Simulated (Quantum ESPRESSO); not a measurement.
**A series of single points on CdSe**

System: CdSe (F-43m, 2 atoms in the cell).
Method: Kohn-Sham DFT of a periodic cell, r2SCAN, SG15 PBE 1.2, no spin polarisation (Quantum ESPRESSO 7.5).

The 7 runs differ only in the geometry, by an even scaling of the cell at fixed fractional positions. The structure derives from a Materials Project entry.

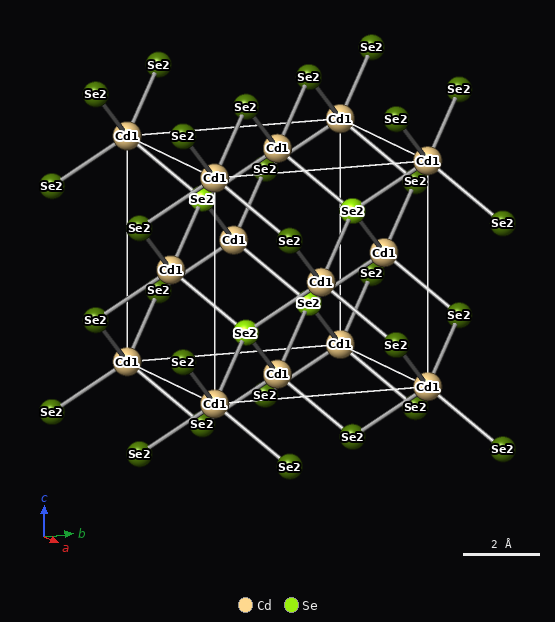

Figure 1. The structure of run 4 (ball-and-stick view of the cell 4 times as large as that of the calculation, set on its symmetry axes, seen slightly off an axis; neighbours outside the cell are drawn fainter; atoms are numbered from 1 in the order of the input). An atom can appear more than once, as a periodic image.

## Input of run 4
```
&CONTROL
  calculation = 'scf'
  prefix = 'pwscf'
  outdir = './tmp'
  pseudo_dir = './pseudo'
  tstress = .true.
  disk_io = 'nowf'
/
&SYSTEM
  ibrav = 0
  nat = 2
  ntyp = 2
  ecutwfc = 70
  nbnd = 20
  input_dft = 'r2scan'
  occupations = 'smearing'
  smearing = 'fd'
  degauss = 0.00367493
  nosym = .true.
  nr1 = 48
  nr2 = 48
  nr3 = 48
/
&ELECTRONS
  conv_thr = 1d-08
  electron_maxstep = 120
  mixing_beta = 0.5
/
ATOMIC_SPECIES
Cd   112.4140 Cd_ONCV_PBE-1.2.upf
Se    78.9710 Se_ONCV_PBE-1.2.upf
CELL_PARAMETERS angstrom
   0.0000000000    3.0702711986    3.0702711986
   3.0702711986    0.0000000000    3.0702711986
   3.0702711986    3.0702711986    0.0000000000
ATOMIC_POSITIONS crystal
Cd     0.0000000000    0.0000000000    0.0000000000
Se     0.2500000000    0.2500000000    0.2500000000
K_POINTS automatic
5 5 5 0 0 0
```

Command:
```bash
OMP_NUM_THREADS=1 mpirun -n 4 pw.x -nk 2 -in pw.in > pw.out
```

Run 6 differs from it as follows:
```diff
-   0.0000000000    3.0702711986    3.0702711986
-   3.0702711986    0.0000000000    3.0702711986
-   3.0702711986    3.0702711986    0.0000000000
+   0.0000000000    3.1106741371    3.1106741371
+   3.1106741371    0.0000000000    3.1106741371
+   3.1106741371    3.1106741371    0.0000000000
```

## Results, with one run withheld

```tsv
run	volume per atom (Å³)	free energy per atom, from the lowest run given (meV)	pressure (GPa)	gap on the mesh (eV)
1	27.206	18.64	3.65	0.97
2	27.784	7.94	2.28	0.92
3	28.363	1.89	1.07	0.88
4	28.942	0.00	−0.02	0.84
5	29.521	1.82	−0.99	0.79
6	30.100	?	?	?
7	30.679	15.05	−2.63	0.71
```

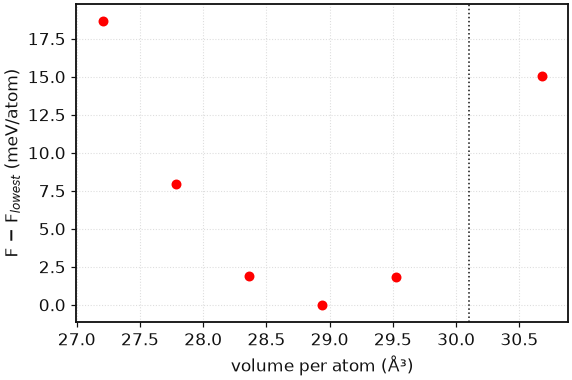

Figure 2. Free energy per atom of the runs given; the dotted line marks run 6.

What should run 6 give?

A cubic polynomial in V^(−2/3) (the Birch–Murnaghan form), fitted to the 6 runs given, misses them by under 0.01 meV per atom. With x = V^(−2/3) − 0.10665 Å⁻², it reads F = 0.28197 + 1027.1 x + 9.3193e+05 x² + 3.0559e+06 x³ (meV per atom). At run 6 it gives 6.96 meV per atom, and the run itself gives 6.95. The slope of the fit gives a pressure −dF/dV of −1.85 GPa there, and the run prints −1.85 GPa. The fit has its minimum at 28.936 Å³ per atom, where V d²F/dV² gives 51.4 GPa: the bulk modulus at this level, since symmetry fixes the shape and the positions. The gap on the mesh goes, without turning, from 0.97 eV in run 1 to 0.71 eV in run 7; run 6 has 0.75 eV. These are gaps of this functional on this mesh, which can miss the band edges; they aren't the measured gap.

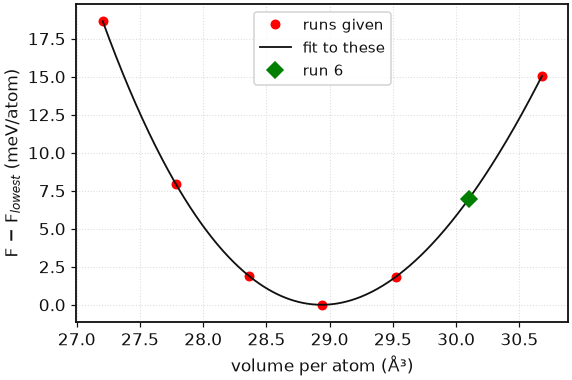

Figure 3. The fit and the withheld run.

## Some lines of the output (run 6)
```
[...]
     number of k points=    63  Fermi-Dirac smearing, width (Ry)=  0.0037
     total energy              =    -329.78439608 Ry
     total energy              =    -329.86346083 Ry
     total energy              =    -329.87243612 Ry
     total energy              =    -329.87333510 Ry
     total energy              =    -329.87340258 Ry
     total energy              =    -329.87340505 Ry
     total energy              =    -329.87340525 Ry
     total energy              =    -329.87340534 Ry
     the Fermi energy is     6.4209 ev
!    total energy              =    -329.87340534 Ry
     The total energy is F=E-TS. E is the sum of the following terms:
     Computing stress (Cartesian axis) and pressure
          total   stress  (Ry/bohr**3)                   (kbar)     P=      -18.54
```

Notes: Further notes kept with the run: potentials made for another functional. Points of doubt noted for this run: potentials made for another functional.

Run times: 7 timed runs behind this (r2SCAN single point; inputs of 2 atoms) needed 41 to 46 s of wall time each (median 44 s), on 4 MPI ranks of Intel Xeon 6975P-C (Granite Rapids). The hosts were shared, so the times are rough.
